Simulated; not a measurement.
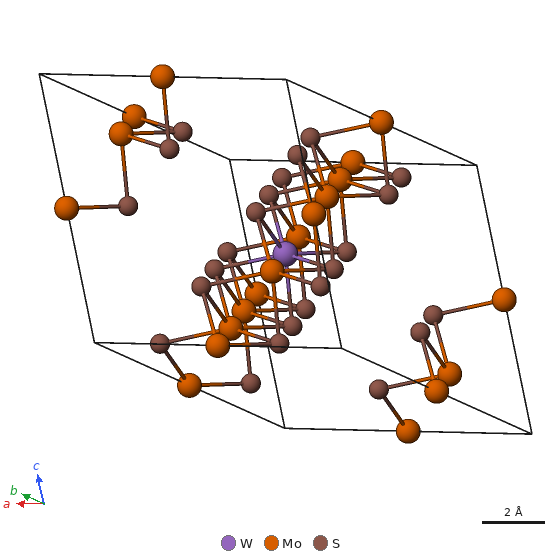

Structure drawing (ball-and-stick), viewed from a general direction. Thin lines show the supercell, with boundary atoms drawn in all their periodic places. The host is MoS2, in a cell of 36 sites, and the cell carries a charge of -1.

How does this supercell depart from the perfect host?

Answer. Tungsten on a molybdenum site (a substitutional impurity). It is bonded to six S in a trigonal prismatic arrangement at about 2.4 Å. Some metal-metal contacts may not be counted.

The numbers come from an electronic-structure code, DFT PBE+D3(BJ), scalar-relativistic, plane waves, PAW, using plane waves up to 420 eV, k-grid 2×2×2, Gaussian smearing of 0.01 eV, collinear spins.

Does a spin moment come with the defect?

Answer. No net moment in this solution.

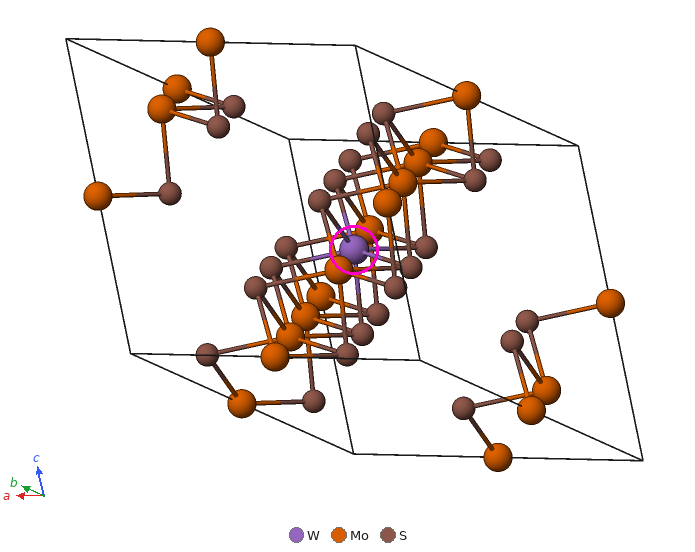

The same cell with a ring at the defect's site.

The atoms were relaxed in the host's cell with the program, DFT PBE+D3(BJ), scalar-relativistic, plane waves, PAW.

Cost: the PBE+D3(BJ) relaxation behind this (36 atoms in its input) needed 2.8 min (wall time) on 4 threads of Intel Xeon Platinum 8223CL (Skylake/Cascade Lake), with a peak memory of 3 GiB. The machine was shared, so the time is rough. The program was a development build.
